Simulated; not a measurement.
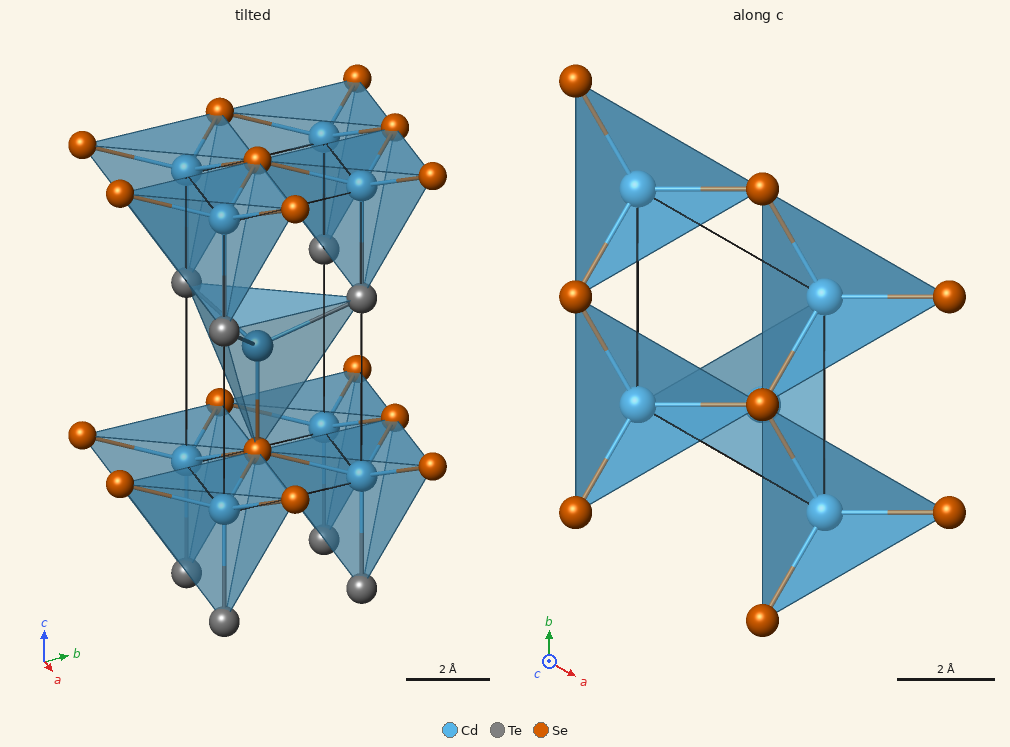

Drawn in the polyhedral manner and seen slightly off an axis and along the c axis. Atoms at the boundary of the conventional unit cell (the box) are drawn once for each face, edge or corner they touch. A few atoms beyond the faces are included.

Cd$_{2}$TeSe, space group P3m1 (No. 156), a = 4.487 Å, b = 4.487 Å, c = 7.339 Å, α = 90.00°, β = 90.00°, γ = 120.00°. The initial geometry was a structure listed in the Materials Project. Earlier steps of the study may have refined or changed the cell and positions. The program was used for an electronic-structure calculation on it.

This one geometry was computed with an electronic-structure code (DFT, plane waves, PAW) at four levels of theory: PBE0, PBE, HSE06 and r2SCAN. It was relaxed beforehand with r2SCAN.

**How does the band gap change with the level of theory?**

PBE: a gap of 0.21 eV, direct; r2SCAN: a gap of 0.67 eV, direct; HSE06: a gap of 1.04 eV, direct; PBE0: a gap of 1.65 eV, direct.

**Collect the results in a table.**

| level | cutoff (eV) | k-mesh of the run's cell | gap (eV) | pressure (GPa) |
| --- | --- | --- | --- | --- |
| PBE0 | 420 | 6×6×2 | 1.65 | 0.0 |
| PBE | 420 | 6×6×4 | 0.21 | 1.2 |
| HSE06 | 420 | 6×6×2 | 1.04 | 0.1 |
| r2SCAN | 500 | 6×6×4 | 0.67 | 0.0 |

Gaps are taken on the k-mesh, the band path or extra points of each run.

Wall-clock times with 4 atoms in the input: r2SCAN single point, 13 s; PBE band structure, 14 s; HSE06 single point, 2.2 min; PBE0 single point, 2.3 min. They ran on 2 threads of Arm Neoverse V2. Launch command: `dft run input.yaml --threads 2 --pin off --max-ram 2211MiB --backend cpu --events-out ev --progress --plain --runs-dir out`. This isn't a like-for-like benchmark. The hosts were shared, so the times are rough. The program was a development build.
